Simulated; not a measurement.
System: Zr.

How it was computed, with an electronic-structure code: structures of one element relaxed from several starts, energies per atom over the lowest found; plane waves with PAW datasets, scalar-relativistic, 0 K, zero pressure, differences under 4 meV/atom not resolved, mostly without spin and no moment found where it was tried; k meshes differ from cell to cell, which blurs steps of a few meV. Level: r2SCAN.

wave cutoff 500 eV.

The lowest cell of each common structure type is shown, the nine lowest types at most, among those that were run; symmetric cells are held by their symmetry and may be saddle points.

Predict the energies of relaxed structures above the lowest found. The cases: hcp; beta-tin; A15; omega; dhcp; 9R (Sm type); bcc; fcc; simple hexagonal.

The lowest is omega; among the types shown, next comes hcp, from 11.9 meV/atom up. In rising order: omega (0.0); hcp (11.9); 9R (Sm type) (42.6); dhcp (67.7) and fcc (68.9), within 4 of each other; bcc (131.2); A15 (187.8); simple hexagonal (414.3); beta-tin (529.8), in meV/atom.

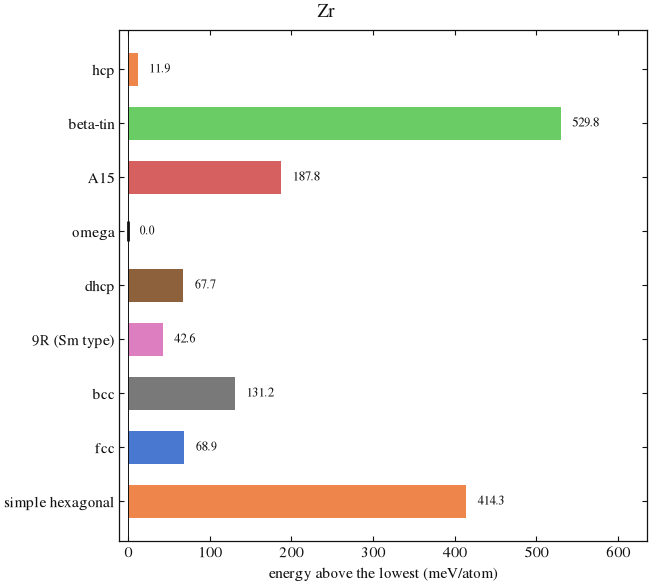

Caveats: the lowest cell of this level need not be the phase observed; 3 cells of other types, from 19 meV/atom up, lie in this range and aren't shown.

Run times: 17 timed runs behind this (r2SCAN cell relaxation) took 17 s to 10 min of wall time each (median 97 s), on 1 to 4 threads (processor not recorded). The program was a development build.
